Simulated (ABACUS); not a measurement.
# Single-point calculation at one volume of an equation of state, with input and output: ZrSiO4 (part 3 of 3)

ZrSiO4 (12 atoms in the cell); Kohn-Sham DFT of a periodic cell, PBE, PseudoDojo NC SR 0.4.1 PBE standard, no spin polarisation (ABACUS 3.10.1); cutoff 1360.57 eV, 6×6×6 k-mesh, fermi-dirac of 0.05 eV. The structure derives from an entry of the Crystallography Open Database. It belongs to a series of runs on one base structure; here: volume scaled by 1.02.

Geometry of the input (Å; fractional positions):
```
-3.3254  3.3254  3.0108
3.3254  -3.3254  3.0108
3.3254  3.3254  -3.0108
Zr 0.0000  0.0000  0.0000
Zr 0.7500  0.2500  0.5000
Si 0.5000  0.5000  0.0000
Si 0.2500  0.7500  0.5000
O  0.6797  0.4958  0.8161
O  0.2458  0.9297  0.3161
O  0.6797  0.8636  0.1839
O  0.6136  0.9297  0.6839
O  0.0703  0.3864  0.3161
O  0.5042  0.3203  0.1839
O  0.0703  0.7542  0.6839
O  0.1364  0.3203  0.8161
```

## What the program printed, continued
```
      48        14.4847    5.08394e-42

 3/30 kpoint (Cartesian) = 0.050120 0.0000 -0.055356 (3781 pws)
       1       -40.0095      0.0740741
       2       -39.9929      0.0740741
       3       -18.2429      0.0740741
       4       -18.2226      0.0740741
       5       -18.1436      0.0740741
       6       -18.0622      0.0740741
       7       -17.9911      0.0740741
       8       -17.9773      0.0740741
       9       -10.6366      0.0740741
      10       -10.2108      0.0740741
      11       -9.45753      0.0740741
      12       -9.33402      0.0740741
      13       -8.93986      0.0740741
      14       -8.84774      0.0740741
      15       -8.78427      0.0740741
      16       -8.64485      0.0740741
      17       0.985979      0.0740741
      18        1.48731      0.0740741
      19        2.64349      0.0740741
      20        3.05560      0.0740741
      21        3.18302      0.0740741
      22        3.18324      0.0740741
      23        4.07703      0.0740741
      24        4.18332      0.0740741
      25        4.55812      0.0740741
      26        4.81931      0.0740741
      27        4.91582      0.0740741
      28        5.14389      0.0740741
      29        5.35566      0.0740741
      30        5.37996      0.0740741
      31        5.64562      0.0740741
      32        5.94603      0.0740741
      33        6.09312      0.0740741
      34        6.68984      0.0740741
      35        6.79226      0.0740741
      36        6.84231      0.0740741
      37        7.16078      0.0740741
      38        7.17561      0.0740741
      39        7.60710      0.0740741
      40        7.77909      0.0740741
      41        12.5734    2.03012e-25
      42        12.8759    4.79342e-28
      43        13.2674    1.90508e-31
      44        13.4396    6.08253e-33
      45        13.9033    5.70489e-37
      46        14.1924    1.75965e-39
      47        14.4374    1.31112e-41
      48        14.7453    2.77205e-44

 4/30 kpoint (Cartesian) = 0.075179 0.15036 0.083034 (3839 pws)
       1       -40.0075      0.0370370
       2       -39.9950      0.0370370
       3       -18.2449      0.0370370
       4       -18.2045      0.0370370
       5       -18.1797      0.0370370
       6       -18.0297      0.0370370
       7       -18.0117      0.0370370
       8       -17.9756      0.0370370
       9       -10.3237      0.0370370
      10       -10.3102      0.0370370
      11       -9.59346      0.0370370
      12       -9.32144      0.0370370
      13       -9.00913      0.0370370
      14       -8.92027      0.0370370
      15       -8.78444      0.0370370
      16       -8.64654      0.0370370
      17       0.963930      0.0370370
      18        1.84351      0.0370370
      19        2.68154      0.0370370
      20        2.84573      0.0370370
      21        3.61457      0.0370370
      22        3.64150      0.0370370
      23        3.80937      0.0370370
      24        3.83189      0.0370370
      25        4.54423      0.0370370
      26        4.75512      0.0370370
      27        5.13506      0.0370370
      28        5.14714      0.0370370
      29        5.31906      0.0370370
      30        5.49111      0.0370370
      31        5.64674      0.0370370
      32        5.77149      0.0370370
      33        6.05333      0.0370370
      34        6.36220      0.0370370
      35        6.63549      0.0370370
      36        6.74432      0.0370370
      37        6.93476      0.0370370
      38        7.11363      0.0370370
      39        7.68869      0.0370370
      40        7.70255      0.0370370
      41        12.5883    7.54499e-26
      42        12.8241    6.74437e-28
      43        13.4769    1.44340e-33
      44        13.5517    3.23074e-34
      45        13.7692    4.17312e-36
      46        14.2720    1.79084e-40
      47        14.5132    1.44017e-42
      48        14.8787    9.63074e-46

 5/30 kpoint (Cartesian) = 0.025060 0.025060 -0.055356 (3777 pws)
       1       -40.0107      0.0740741
       2       -39.9918      0.0740741
       3       -18.2481      0.0740741
       4       -18.2260      0.0740741
       5       -18.1089      0.0740741
       6       -18.0924      0.0740741
       7       -17.9956      0.0740741
       8       -17.9667      0.0740741
       9       -10.6951      0.0740741
      10       -10.2120      0.0740741
      11       -9.48308      0.0740741
      12       -9.35435      0.0740741
      13       -8.83480      0.0740741
      14       -8.83110      0.0740741
      15       -8.71925      0.0740741
      16       -8.69046      0.0740741
      17        1.07247      0.0740741
      18        1.17622      0.0740741
      19        2.64142      0.0740741
      20        2.85443      0.0740741
      21        3.11358      0.0740741
      22        3.29322      0.0740741
      23        4.16693      0.0740741
      24        4.48196      0.0740741
      25        4.53257      0.0740741
      26        4.62916      0.0740741
      27        4.88318      0.0740741
      28        5.11358      0.0740741
      29        5.29220      0.0740741
      30        5.48368      0.0740741
      31        5.73166      0.0740741
      32        5.82423      0.0740741
      33        6.17804      0.0740741
      34        6.80548      0.0740741
      35        6.83615      0.0740741
      36        6.86466      0.0740741
      37        7.16325      0.0740741
      38        7.46354      0.0740741
      39        7.49610      0.0740741
      40        7.82433      0.0740741
      41        12.5761    1.92697e-25
      42        12.9412    1.29721e-28
      43        13.2580    2.29818e-31
      44        13.3710    2.39818e-32
      45        14.0060    7.32249e-38
      46        14.0384    3.82894e-38
      47        14.5433    1.57478e-42
      48        14.7344    3.44880e-44

 6/30 kpoint (Cartesian) = 0.10024 0.12530 0.083034 (3827 pws)
       1       -40.0075       0.148148
       2       -39.9950       0.148148
       3       -18.2514       0.148148
       4       -18.2144       0.148148
       5       -18.1452       0.148148
       6       -18.0653       0.148148
       7       -18.0043       0.148148
       8       -17.9655       0.148148
       9       -10.3501       0.148148
      10       -10.2636       0.148148
      11       -9.67008       0.148148
      12       -9.29484       0.148148
      13       -8.93305       0.148148
      14       -8.86173       0.148148
      15       -8.82136       0.148148
      16       -8.71474       0.148148
      17        1.02940       0.148148
      18        1.74342       0.148148
      19        2.64255       0.148148
      20        2.94368       0.148148
      21        3.37530       0.148148
      22        3.55108       0.148148
      23        3.92644       0.148148
      24        4.23698       0.148148
      25        4.47289       0.148148
      26        4.75625       0.148148
      27        4.90109       0.148148
      28        5.08600       0.148148
      29        5.28895       0.148148
      30        5.61966       0.148148
      31        5.68852       0.148148
      32        5.73515       0.148148
      33        6.04353       0.148148
      34        6.50565       0.148148
      35        6.60126       0.148148
      36        6.67035       0.148148
      37        7.00857       0.148148
      38        7.21835       0.148148
      39        7.55021       0.148148
      40        7.67690       0.148148
      41        12.5361    8.56688e-25
      42        12.8557    1.43497e-27
      43        13.4204    1.78697e-32
      44        13.5273    2.10516e-33
      45        13.9378    5.72860e-37
      46        14.1438    9.30557e-39
      47        14.6472    3.94267e-43
      48        14.8808    3.68816e-45

[... levels at 24 further k points ...]

 correction force for each atom along direction 1 is -1.25695e-14
 correction force for each atom along direction 2 is -1.89228e-14
 correction force for each atom along direction 3 is -1.90993e-15
------------------------------------------------------------------------------------------
 TOTAL-FORCE (eV/Angstrom)
------------------------------------------------------------------------------------------
                       Zr1         0.0000000000         0.0000000000         0.0000000000
                       Zr2         0.0000000000         0.0000000000         0.0000000000
                       Si1         0.0000000000         0.0000000000         0.0000000000
                       Si2         0.0000000000         0.0000000000         0.0000000000
                        O1        -0.4319174216         0.0000000000         0.4779664854
                        O2         0.0000000000        -0.4319174216         0.4779664854
                        O3         0.4319174216         0.0000000000         0.4779664854
                        O4         0.0000000000         0.4319174216         0.4779664854
                        O5        -0.4319174216         0.0000000000        -0.4779664854
                        O6         0.0000000000         0.4319174216        -0.4779664854
                        O7         0.4319174216         0.0000000000        -0.4779664854
                        O8         0.0000000000        -0.4319174216        -0.4779664854
------------------------------------------------------------------------------------------

----------------------------------------------------------------
 TOTAL-STRESS (KBAR)
----------------------------------------------------------------
        29.7903809101        -0.0000000000         0.0000000000
        -0.0000000000        29.7903809101        -0.0000000000
         0.0000000000         0.0000000000        40.9377574600
----------------------------------------------------------------
 TOTAL-PRESSURE: 33.506173 KBAR

 --------------------------------------------
 !FINAL_ETOT_IS -6602.5998432787064303 eV
 --------------------------------------------
```

## Standard output
```
ABACUS v3.10.1

               Atomic-orbital Based Ab-initio Computation at UStc

192

%%%%%%%%%%%%%%%%%%%%%%%%%%%%%%%%%%%%%%%%%%%%%%%%%%%%%%%%%%%%%%%%%%%%%%%%%%%%%%%%%%%%%%%%%%%%%%%%%%%%%%%%%
 Warning: the number of valence electrons in pseudopotential > 4 for Zr: [Kr] 4d2 5s2
 Pseudopotentials with additional electrons can yield (more) accurate outcomes, but may be less efficient.
 If you're confident that your chosen pseudopotential is appropriate, you can safely ignore this warning.
%%%%%%%%%%%%%%%%%%%%%%%%%%%%%%%%%%%%%%%%%%%%%%%%%%%%%%%%%%%%%%%%%%%%%%%%%%%%%%%%%%%%%%%%%%%%%%%%%%%%%%%%%

 UNIFORM GRID DIM        : 72 * 72 * 72
 UNIFORM GRID DIM(BIG)   : 24 * 24 * 24
 ---------------------------------------------------------
 Self-consistent calculations for electrons
 ---------------------------------------------------------
 SPIN    KPOINTS         PROCESSORS  THREADS     NBASE
 1       30              4           4           182
 ---------------------------------------------------------
 Use Systematically Improvable Atomic bases
 ---------------------------------------------------------
 ELEMENT ORBITALS        NBASE       NATOM       XC
 Zr      3s2p2d1f-8au    26          2
 Si      2s2p1d-7au      13          2
 O       2s2p1d-6au      13          8
 ---------------------------------------------------------
 Initial plane wave basis and FFT box
 ---------------------------------------------------------
 -------------------------------------------
 SELF-CONSISTENT :
 -------------------------------------------
 START CHARGE      : atomic
 ITER       ETOT/eV          EDIFF/eV         DRHO     TIME/s
 GE1     -6.58328966e+03   0.00000000e+00   1.7379e-01   1.43
 GE2     -6.59430113e+03  -1.10114685e+01   1.3703e-01   1.32
 GE3     -6.60239157e+03  -8.09043890e+00   2.4870e-02   1.29
 GE4     -6.60252338e+03  -1.31811054e-01   1.5264e-02   1.29
 GE5     -6.60259602e+03  -7.26384599e-02   3.2953e-03   1.28
 GE6     -6.60259973e+03  -3.70731039e-03   4.8532e-04   1.29
 GE7     -6.60259984e+03  -1.14908018e-04   6.5821e-05   1.39
 GE8     -6.60259984e+03  -5.18787543e-07   1.3700e-05   1.31
 GE9     -6.60259984e+03  -3.25715047e-08   9.4322e-07   1.33
 GE10    -6.60259984e+03   8.50733829e-12   1.6077e-07   1.29
 GE11    -6.60259984e+03   1.62412822e-11   2.2756e-08   1.29
----------------------------------------------------------------
 TOTAL-STRESS (KBAR)
----------------------------------------------------------------
        29.7903809101        -0.0000000000         0.0000000000
        -0.0000000000        29.7903809101        -0.0000000000
         0.0000000000         0.0000000000        40.9377574600
----------------------------------------------------------------
 TOTAL-PRESSURE: 33.506173 KBAR
```

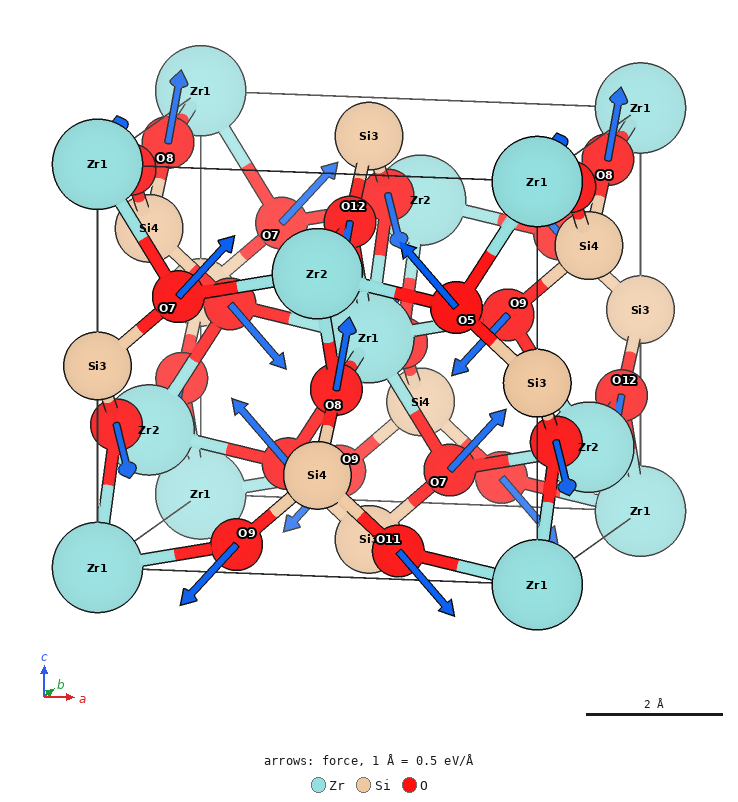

**Figure 1.** Forces on the atoms as blue arrows (ball-and-stick view of the cell 2 times as large as that of the calculation, set on its symmetry axes, seen slightly off an axis; atoms are numbered from 1 in the order of the input). The largest act on all 8 O atoms (0.64 eV/Å). The geometry is not a stationary point of this energy.

## Results in brief

```csv
quantity,value
outcome,converged
space group (tolerance 0.01 Å),I4₁/amd (141)
electrons treated,80
free energy,−6602.5998 eV
Fermi energy,9.861 eV
gap on the k-point mesh,4.47 eV
pressure,3.35 GPa
largest force (length of the vector),0.644 eV/Å
wall time,18 s (CPU time 72 s)
peak memory,0.72 GiB
```

Points of doubt noted for this run: home made orbitals.

Hardware used: 4 MPI ranks of Intel Xeon 6975P-C (Granite Rapids). The host was shared with other jobs.
